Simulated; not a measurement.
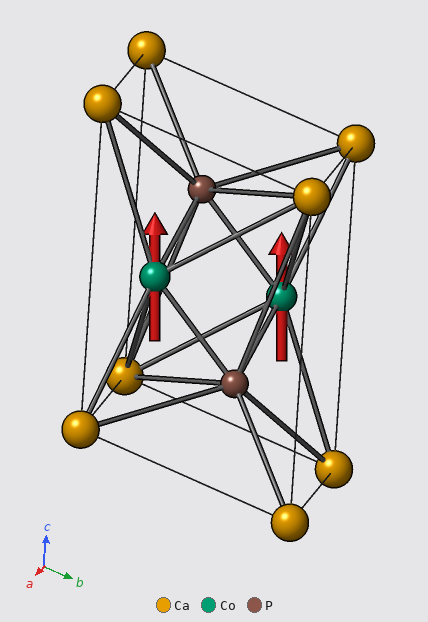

View slightly off an axis, drawn as a ball-and-stick model. The edges of the cell (the run's own, in a reduced setting) are marked. Arrows are the site magnetic moments above 0.25 μB (those induced on non-metal atoms are left out); longer means larger, and red and blue are up and down (without spin-orbit coupling the axis itself is arbitrary).

This is the state reached for CaCo2P2. Level of theory and settings: unnamed code, DFT PBEsol, scalar-relativistic, plane waves, PAW, a kinetic-energy cutoff of 420 eV, k-points about 0.17 Å⁻¹ apart, Gaussian smearing of 0.1 eV, collinear spins.

Read the magnetic state from the picture.

Ferromagnetic (within this cell). Site moments: 2 Co +0.5 μB. The net spin moment of the whole cell is 1.0 μB.

The structure was taken from an entry, possibly a prediction, of the Crystallography Open Database, with elements exchanged, so it need not be a known form of the compound. The final geometry of a relaxation with DFT PBEsol, scalar-relativistic, plane waves, PAW is shown.

Run time: the PBEsol cell relaxation behind this (5 atoms in its input) took 6.4 min of wall time on one thread of Arm Neoverse V2, with a peak memory of 1 GiB. The host was shared, so the time is rough. The program was a development build.
